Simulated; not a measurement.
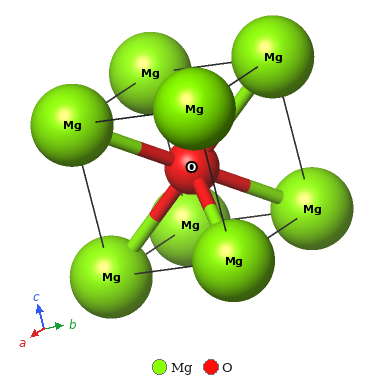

System: substitution (removed Mg, added Mn) in MgO. The picture shows the cell.

Starting cell:
```
CELL_PARAMETERS angstrom
0.00000 2.12680 2.12680
2.12680 0.00000 2.12680
2.12680 2.12680 0.00000
ATOMIC_POSITIONS crystal
Mg 0.00000 0.00000 0.00000
O 0.50000 0.50000 0.50000
```

Computed with an electronic-structure code: charge states of a point defect in a periodic supercell, each relaxed, energies over the elements' standard states with the Fermi level at the host's valence band top, point-charge and potential alignment terms added, no band filling term, levels over that top; plane waves with PAW datasets; energies extrapolated to zero smearing. Level: PBE, allowed.

- host atoms in supercell: 32
- wave cutoff: 420 eV
- k mesh: 2×2×2
- occupations: Gaussian
- smearing width: 0.01 eV
- k shift: (0.5, 0.5, 0.5) (mesh steps)
- start displacement: 0.05 Å
- defect kind: substitution
- removed element: Mg
- added element: Mn
- defect place: (0, 0, 0) (fraction of the host cell vector)
- host gap: 4.462 eV
- static dielectric xx yy zz: (11.19, 11.19, 11.19)

Describe the result: the formation energy of each charge state against the Fermi level.

The stable charge changes at 2.14 eV (+1/0) above the valence band top. Of the charges run, the lowest is +1 at the valence band top, 0 at mid-gap and 0 at the conduction band bottom, 4.46 eV higher. With the Fermi level at mid-gap the formation energy is 3.1 eV against the elements' standard states.

| charge | formation energy with the Fermi level at the valence band top (eV) |
| --- | --- |
| +1 | 0.97 |
| 0 | 3.11 |
| −1 | 8.48 |

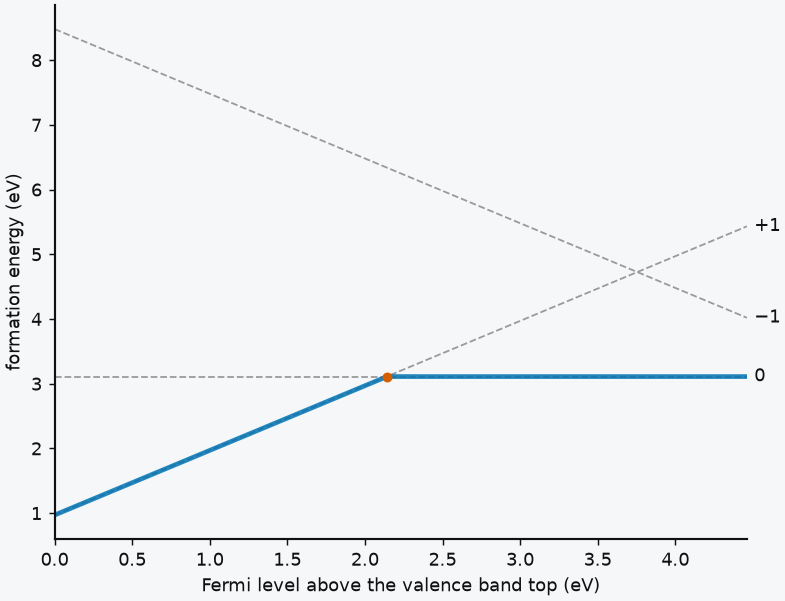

The thick line follows the lowest charge state; the axis spans the host's computed gap.

Note: a crossing between the sampled k points may be missed; another magnetic order may lie lower; charged cell in a neutralising background; coarse k mesh; potential alignment in doubt; random start near the defect, other minima possible; small supercell.

Wall time of the runs with 32 atoms in the input: PBE single point, 2.4 s; PBE relaxation (3 runs), 1.7 to 6.7 min each. They ran on 4 threads of Arm Neoverse V1. Launch command of the longest: `dft run input.yaml --threads 4 --pin off --max-ram 10240MiB --backend cpu --events-out ev --progress --plain --runs-dir out`. The times give a sense of scale, and aren't a controlled comparison. The machines were shared, so the times are rough. The program was a development build.
